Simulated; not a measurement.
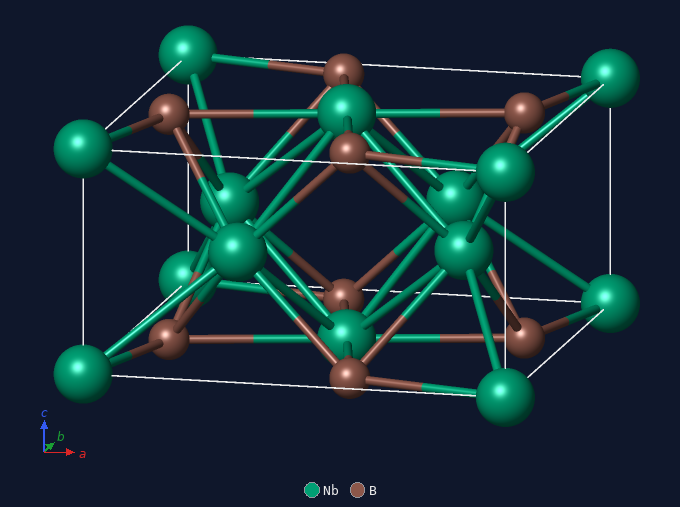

The image is a ball-and-stick drawing of a crystal, viewed slightly off an axis. The lines enclose the conventional unit cell; boundary atoms appear with their images. Cell: a = 6.22 Å, b = 6.22 Å, c = 3.30 Å, α = 90.00°, β = 90.00°, γ = 90.00°.

Its origin is a structure listed in the Materials Project. Earlier steps of the study may have refined or changed the cell and positions. It was run through an electronic-structure code as a DFT input.

Q: Summary of the structure:

A: It has the composition Nb$_{3}$B$_{2}$. The symmetry is that of P4/mbm (No. 127), on a primitive tetragonal lattice. The cell has 10 atoms, namely 6 Nb, 4 B. B is coordinated by eight Nb and one B (about 2.5 Å to Nb, 1.9 Å to B). Nb takes two kinds of site: 2a with eight Nb and four B (about 2.8 Å to Nb, 2.5 Å to B); 4h with six B and four Nb (about 2.5 Å to B, 2.8 Å to Nb). Some metal-metal contacts may not be counted. The bonds build a three-dimensional framework.

Electronic-structure method: DFT r2SCAN, scalar-relativistic, plane waves, PAW. Parameters: a plane-wave cutoff of 500 eV, k-points on a 6×6×12 grid, Gaussian smearing of 0.1 eV, no spin polarisation.

Q: Does it come out as a metal, or with a gap?

A: No gap: in this calculation bands cross the Fermi level.

Q: Give the Bader charge of each element.

A: Nb +0.57 to +1.01 e; B -1.30 e.

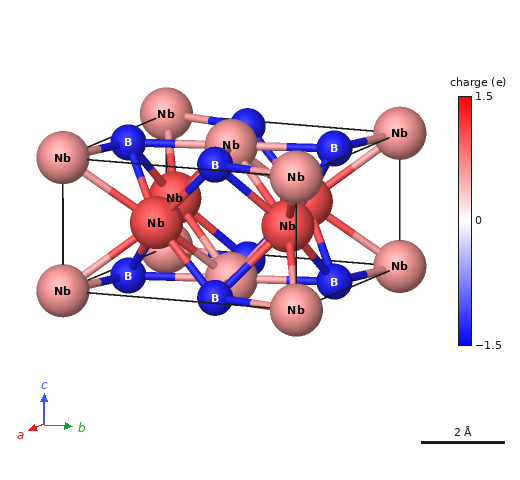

The atoms coloured by those charges. The run's cell of 10 atoms is drawn.

Q: Is this the optimised geometry for these settings?

A: No. The largest force is 0.01 eV/Å. The pressure is -1.0 GPa, so the cell would contract.

Timing: the r2SCAN single point behind this (10 atoms in its input) took 2.5 min of wall time on one thread of Intel Xeon 6975P-C (Granite Rapids), with a peak memory of 1.3 GiB. The command was `dft run input.yaml --threads 1 --pin off --max-ram 2560MiB --backend cpu --events-out ev --progress --plain --runs-dir out`. The host was shared, and the program was a development build.
